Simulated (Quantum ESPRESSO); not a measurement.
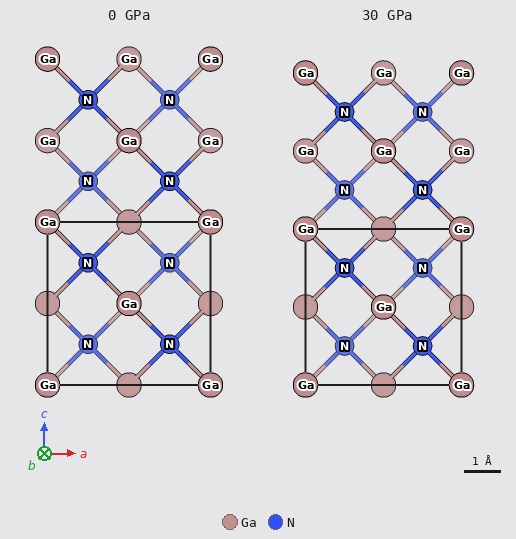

A crystal of GaN (set up in F-43m), relaxed (cell and atoms) at several target pressures. The picture shows the first and the last member. The picture is a ball-and-stick view of the conventional cell (4 times the calculation's cell), repeated 1 × 1 × 2 with one cell outlined, seen along the b axis. Lengths and directions refer to the drawn axes.

Computed with Quantum ESPRESSO 7.5: PBE, SSSP 1.3 efficiency PBE. (plane-wave cutoff 1088 eV; k-point mesh 10 × 10 × 10; occupations fermi-dirac; smearing width 0.05 eV; no spin polarisation)

```csv
pressure (GPa),volume (Å³/atom),a (Å)
0,11.761,4.548
2,11.630,4.531
5,11.447,4.507
10,11.171,4.471
20,?,?
30,10.321,4.355
```

**Estimate the missing row from the others, and compare with the calculation.**

Murnaghan's form V = V₀(1 + B′P/B₀)^(−1/B′), with V₀ = 11.761 Å³ from the row at zero pressure, fits the other rows with B₀ = 175 GPa and B′ = 3.99 (largest miss 0.000 Å³). At 20 GPa it gives 11.761 × (1 + 3.99 × 20/175)^(−1/3.99) = 10.704 Å³ per atom. The calculation gives 10.705 Å³/atom (a = 4.408 Å). The estimate is 0.001 Å³/atom too low. From the first member to the last: Ga–N 1.969 → 1.886 Å.

The whole series:

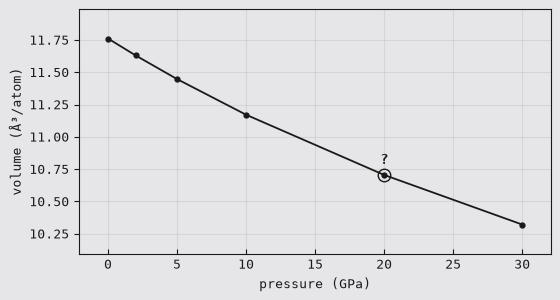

Whether another phase lies lower wasn't checked.

Cost: 6 timed runs behind this (PBE cell relaxation; inputs of 2 atoms) took 2.2 to 3.7 min of wall time each (median 2.8 min), on one thread of Intel Xeon Platinum 8581C (Emerald Rapids). Launch command: `OMP_NUM_THREADS=1 pw.x -in pw.in > pw.out`. The hosts were shared with other jobs, which can slow a run.
